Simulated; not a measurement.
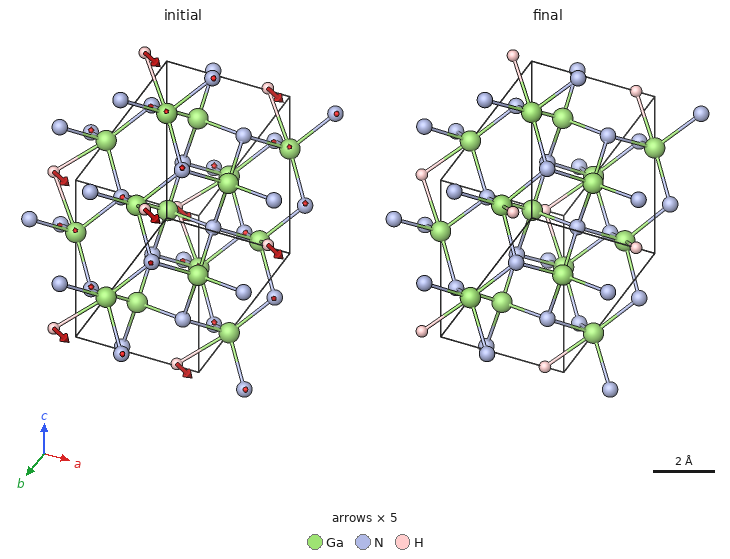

The structure of a defect cell of composition Ga₆HN₆ before (left) and after (right) a relaxation, at one scale. The red arrows give the displacements, 5 times their true length.

The picture is a ball-and-stick view of the cell of the calculation, seen from a free direction.

Case: H interstitial, charge +0, atoms relaxed.

Computed with DFT PBE, scalar-relativistic, plane waves, PAW.

Input file:
```yaml
crystal:
  lattice:
    - [0.0, 0.0, -5.2431684262]
    - [4.827556226, 2.7871908866, 0.0]
    - [1.0e-10, -5.5743817732, 0.0]
  atoms:
    - { symbol: Ga, position: [0.5008651352, 0.6666666667, 0.6666666667] }
    - { symbol: Ga, position: [0.5008651352, 0.3333333333, 0.0] }
    - { symbol: Ga, position: [0.5008651352, 1.0, 0.3333333333] }
    - { symbol: Ga, position: [0.0008651352, 0.3333333333, 0.3333333333] }
    - { symbol: Ga, position: [0.0008651352, 0.0, 0.6666666667] }
    - { symbol: Ga, position: [0.0008651352, 0.6666666667, 0.0] }
    - { symbol: "N", position: [0.1241348648, 0.6666666667, 0.6666666667] }
    - { symbol: "N", position: [0.1241348648, 0.3333333333, 0.0] }
    - { symbol: "N", position: [0.1241348648, 1.0, 0.3333333333] }
    - { symbol: "N", position: [0.6241348648, 0.3333333333, 0.3333333333] }
    - { symbol: "N", position: [0.6241348648, 0.0, 0.6666666667] }
    - { symbol: "N", position: [0.6241348648, 0.6666666667, 0.0] }
    - { symbol: H, position: [0.8182122369, -0.0045179223, 0.0097058689], spin: 1.0 }
basis:
  ecutwfc: 420
  xc_grid: 2
kpoints:
  mp_grid: { grid: [3, 3, 3], shift: [0.0, 0.0, 0.0] }
hamiltonian:
  xc: pbe
scf:
  occupations: { method: gaussian, width: 0.02 }
output:
  forces: true
  stress: false
  eigenvalues: true
  populations: true
  write_density: true
  write_potential: true
  elf: true
  volumetric_format: npy
magnetization:
  spin_polarized: true
relax:
  adjacent_minimum: "off"
  f_tol: 0.02
  max_steps: 60
```

Command:
```bash
dft run input.yaml --threads 4 --pin off --max-ram 10240MiB --backend cpu --events-out ev --progress --plain --runs-dir out
```

Describe what moved and what it gained.

After 3 geometry steps the energy has fallen by 64.2 meV per cell of the calculation. Largest force component: 0.39 eV/Å at the start, 0.013 eV/Å at the end. The atom that moves furthest is H13 (0.17 Å roughly along [3 0 −1]). By element the largest moves are H 0.17 Å, N 0.04 Å, Ga 0.04 Å. The cell doesn't change. Some distances before and after: Ga5–H13 2.150 → 1.993 Å, Ga4–H13 2.079 → 1.993 Å, Ga6–H13 2.045 → 1.994 Å, Ga1–N7 1.975 → 1.956 Å. Among the angles between lasting bonds that change: Ga5–N7–Ga6 109.8° → 106.5°, N7–Ga5–N8 109.8° → 112.3°. The run took 69 s on 4 threads of Arm Neoverse V1, with other jobs on the host, peak memory 0.62 GiB.

Limits of the set-up: the k-point mesh may be coarse for a cell with partly filled bands; the periodic images lie only 5.2 Å apart, so the values are limited by the cell's size.
